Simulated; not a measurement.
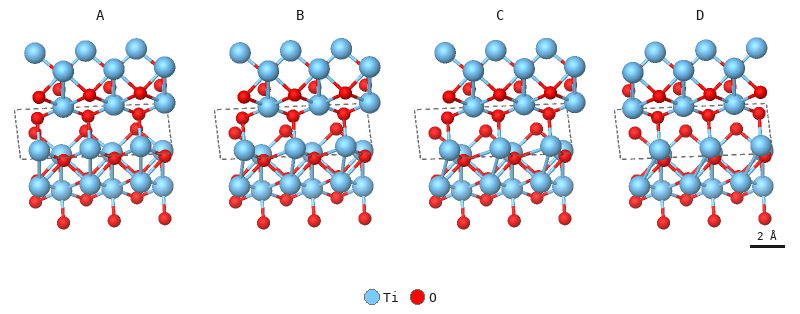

Frames of a one-coordinate scan of crystalline Ti$_{2}$O$_{3}$ (P2_1/m). Style: ball-and-stick. Shown: the layers on both sides of the dashed plane, obliquely from above.

Computed with DFT r2SCAN, scalar-relativistic, plane waves, PAW. (plane-wave cutoff 500 eV; k-point mesh 7 × 11 × 3; occupations gaussian; smearing width 0.03 eV; no spin polarisation). Energies (free energies at the smearing named) are counted from the relaxed crystal.

### What is being scanned?

The crystal above a cut along the (0 0 1) plane of the conventional cell (between a plane of O below and one of Ti above, 1.22 Å apart) is slid rigidly by fractions of an in-plane lattice vector 3.01 Å long (a generalised stacking fault). In the frames the slip is 0.00 (A), 0.10 (B), 0.20 (C), 0.40 (D). One cut stands in each cell, which starts 14.1 Å high; nothing is relaxed, and the dashed outline marks the cut. Their energies are 0 mJ/m², 181 mJ/m², 749 mJ/m², 2469 mJ/m².

Run times: 4 of the runs behind this (r2SCAN single point; inputs of 20 atoms) needed 46 s to 3.6 min of wall time each, on 2 threads of Intel Xeon 6975P-C (Granite Rapids). The hosts were shared, and the program was a development build.
